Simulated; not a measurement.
# TePb: other elements on the same sites, part 4 of 4

Aim: put other elements on the sites of TePb (Te → S; Pb → Mg), relax each crystal within the symmetry of the start, and see how size, gap and stability follow.

DFT r2SCAN, scalar-relativistic, plane waves, PAW.

**12. Second relaxation (MgTe)**

Input file input.yaml:

```yaml
crystal:
  lattice:
    - [0.0, 2.9751638527, 2.9751638527]
    - [2.9751638527, 0.0, 2.9751638527]
    - [2.9751638527, 2.9751638527, 0.0]
  atoms:
    - { symbol: Te, position: [0.0, 0.0, 0.0] }
    - { symbol: Mg, position: [0.5, 0.5, 0.5] }
basis:
  ecutwfc: 500
kpoints:
  mp_grid: { grid: [8, 8, 8] }
hamiltonian:
  xc: r2scan
scf:
  occupations: { method: gaussian, width: 0.02 }
output:
  forces: true
  stress: true
  eigenvalues: true
relax:
  adjacent_minimum: "off"
  f_tol: 0.01
  max_steps: 60
  cell: { stress_tol: 0.1 }
```

The program printed, shortened:

```text
Warning: RAYON_NUM_THREADS=1 ignored (pool sized by the plan → 1); use --threads N
[...]
Pseudopotentials: kind: paw
Pseudopotential: Te, paw, valence charge 16, recommended cutoff 500 eV (meta_gga), Te.paw
Pseudopotential: Mg, paw, valence charge 10, recommended cutoff 500 eV (meta_gga), Mg.paw
Functional definition: r2SCAN
[...]
Crystal: 2 atoms, lattice volume = 52.670 Å³
[...]
--- Relaxed structure (1 steps of the walk, 1 accepted, 1 SCFs on fresh bases) ---
  F+E_penalty+E_count = -8923.20771819 eV   max|allowed force component| = 1.981e-28 eV/Å   (the final SCF, on the basis selected at the relaxed cell)
  cell:  # Å, volume = 52.6699 Å³
    - [0.0, 2.9751638527, 2.9751638527]
    - [2.9751638527, 0.0, 2.9751638527]
    - [2.9751638527, 2.9751638527, 0.0]
  atoms:
    - { symbol: Te, position: [0.0, 0.0, 0.0] }
    - { symbol: Mg, position: [0.49999999999999994, 0.49999999999999994, 0.49999999999999994] }
```

It took 17 s on 1 thread of an Arm CPU, shared host; peak memory 0.46 GiB.

The steps of the relaxation:

```
step  energy from step 1 (eV/cell)  largest force component (eV/Å)  pressure (GPa)  volume (Å³)
   1                        0.0000                          0.0000           -0.03        52.67
   2                        0.0000                          0.0000           -0.03        52.67
```

Step 1 is the start. Step 2 repeats the geometry before it on a plane-wave basis chosen anew for that cell, so its energy need not be comparable with the rows above.

Lengths and angles in the start's conventional setting:

|  | before | after | change |
| --- | --- | --- | --- |
| a (Å) | 5.950 | 5.950 | 0.0 % |
| b (Å) | 5.950 | 5.950 | 0.0 % |
| c (Å) | 5.950 | 5.950 | 0.0 % |
| volume (Å³/atom) | 26.33 | 26.33 | 0.0 % |
| shortest distance (Å) | 2.975 | 2.975 | 0.0 % |
| space group (0.01 Å) | Fm-3m | Fm-3m | same |

Forces and stress were held to the start's 48 operations: a distortion of lower symmetry was not tested.

**13. Seeking the band edges (MgTe)**

input.yaml: that of step 12 with these lines changed.

```diff
@@ -12,2 +12,3 @@
   mp_grid: { grid: [8, 8, 8] }
+  band_path: { path: [VBM, CBM], npoints: 2 }
 hamiltonian:
@@ -20,6 +21,7 @@
   eigenvalues: true
-relax:
-  adjacent_minimum: "off"
-  f_tol: 0.01
-  max_steps: 60
-  cell: { stress_tol: 0.1 }
+checkpoint:
+  read: start.run
+  write: ck
+  compress: false
+  write_wavefunctions: false
+  write_every: 100000
```

The program printed, shortened:

```text
[...]
SCF converged after 2 iterations
Free energy (F): -8923.207718 eV
[...]
E sigma→0 (E₀):  -8923.207718 eV
Fermi energy:    7.965199 eV
[...]
--- Forces (eV/Å), atoms counted from 1 ---
  atom   1  Te     0.00000000    -0.00000000    -0.00000000
  atom   2  Mg     0.00000000    -0.00000000    -0.00000000
[...]
--- Stress (GPa, compression-positive) ---
       -0.030103      -0.000000      -0.000000
        0.000000      -0.030103      -0.000000
        0.000000       0.000000      -0.030103
  P = ⅓ Tr σ = -0.0301 GPa (-0.301 kbar)
--- Band table (eV; the first three rows and the last of 29) ---
  k-point 0: bands = ["-71.6063", "-36.7024", "-36.7024", "-36.7024", "-28.9529", "-28.9529", "-28.9373", "-28.9373", "-28.9373", "-4.3175", "7.4667", "7.4667", "7.4667", "10.5380", "14.0037", "14.0037", "14.0037"]
[...]
```

It took 19 s on 1 thread of an Arm CPU, shared host; peak memory 0.44 GiB.

Valence top (-0.057, 0.000, 0.057), conduction bottom (0.000, 0.500, 0.500) in fractional k; the gap is 0.995 eV.

**14. The crystals compared**

```csv
swap,formula,volume (Å³/atom),a (Å),b (Å),c (Å),gap (eV),space group,ΔH_f (eV/atom)
none,TePb,34.85,4.620,4.620,4.620,1.09 d,Fm-3m (225),-0.505
Te → S,PbS,26.66,4.225,4.225,4.225,0.69 d,Fm-3m (225),-0.666
Pb → Mg,MgTe,26.33,4.208,4.208,4.208,1.00 i,Fm-3m (225),-0.990
```

Lengths are those of the computed cell. Gaps are Kohn-Sham gaps over the whole zone (d direct, i indirect). ΔH_f is taken against the elements in their standard states, computed with the same functional; temperature and zero-point motion are left out.

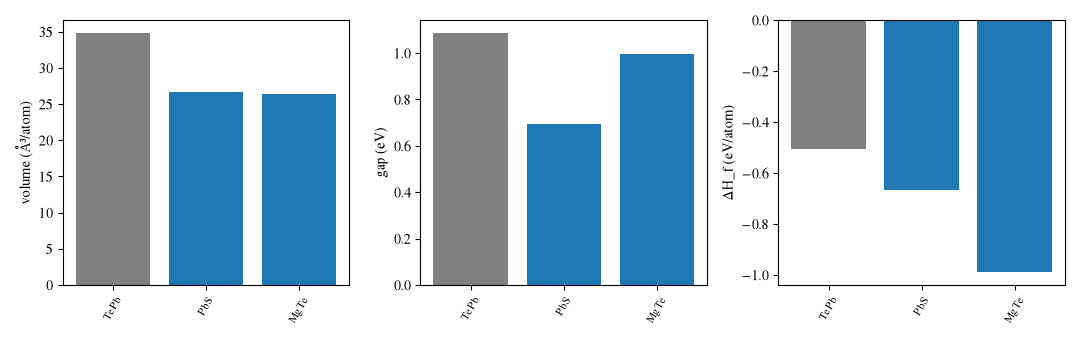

Volume, gap and formation energy of each crystal; the start is grey.

**15. Outcome**

The summary covers parts 1 to 4. Changes of volume or cell count from the first structure of part 1.

| quantity | value |
| --- | --- |
| relaxed cell (conventional) | a = 6.533 Å, b = 6.533 Å, c = 6.533 Å, α = 90.00°, β = 90.00°, γ = 90.00° |
| space group (0.01 Å) | Fm-3m (No. 225) |
| volume | 34.85 Å³/atom |
| formation energy (elements from runs with the same settings, not shown) | -0.50 eV/atom |
| Te → S (PbS) | 26.66 Å³/atom, gap 0.69 eV, ΔH_f -0.67 eV/atom |
| Pb → Mg (MgTe) | 26.33 Å³/atom, gap 1.00 eV, ΔH_f -0.99 eV/atom |

In words: The volume hardly moved (-0.4 %). Measured lattice constant a of TePb: 6.4546 Å (250 K; “Correlated local dipoles in PbTe”, 2017, arxiv:1709.02863). This calculation gives 6.533 Å (+1.2 %). 4 values of this kind are on record (6.442 to 6.4626 Å); this one was drawn at random among those near their median, those with a stated uncertainty first. That is the cell relaxed with r2SCAN, without thermal expansion or zero-point motion. The volume per atom runs from -24.4 % (MgTe) to -23.5 % (PbS) against the relaxed parent. All keep a gap; it moves most in PbS, from 1.09 to 0.69 eV. MgTe has the lowest formation energy in this structure (-0.99 eV/atom). A negative value alone does not show stability: other structures and competing compounds were not computed. Spin-orbit coupling is left out, which matters for the bands of Pb, Te.
